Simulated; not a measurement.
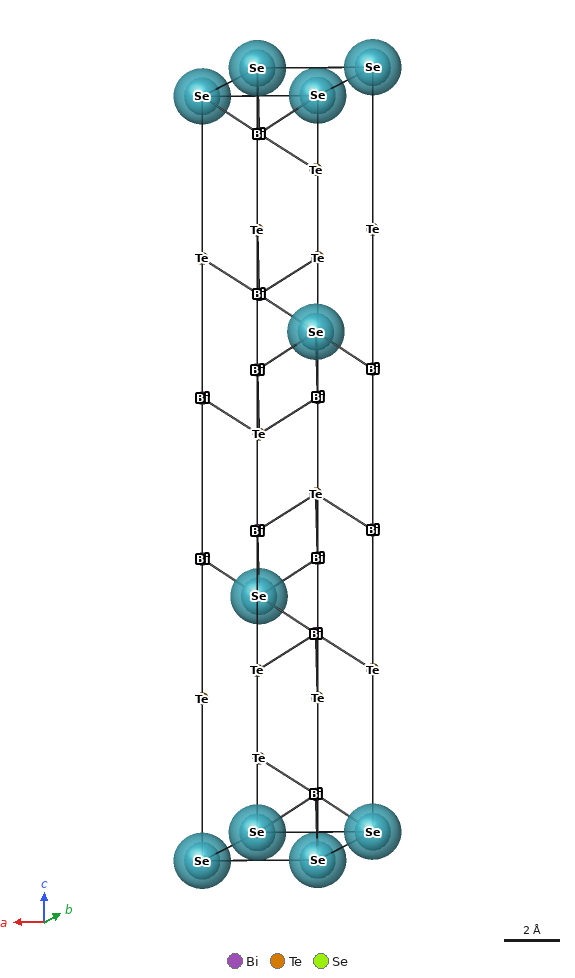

The picture shows: Bi2Te2Se. Isosurface of the electron localisation function at 0.75 (cyan), seen at an oblique angle. Core shells and regions of very low density are left out. Sticks mark near contacts.

Space group R-3m; a structure from a database of computed crystals, not necessarily the ambient phase.

These are results of DFT LDA, scalar-relativistic, plane waves, PAW, not measurements.

Core electrons are frozen (PAW), and the valence fields are smoothed inside the atomic spheres.

**What do the ELF domains correspond to?**

At this value the surface marks out three regions wrapped around Se (the valence shell of each), counted in one cell of 15 atoms. Any copies at cell faces, edges or corners count once.

Values along the shortest contacts:
Bi–Te (3.02 Å): the ELF peaks at about 0.65 in the valence shell of Te, 1.3 Å from its nucleus, and drops to about 0.35 between the two atoms. Bi–Se (3.05 Å): the ELF is about 0.30 at the midpoint.

Timing: the LDA cell relaxation behind this (5 atoms in its input) took 5 min on 2 threads of AMD EPYC 7R32 (Zen 2), with a peak memory of 1.3 GiB. The host was shared with other jobs. The program was a development build.
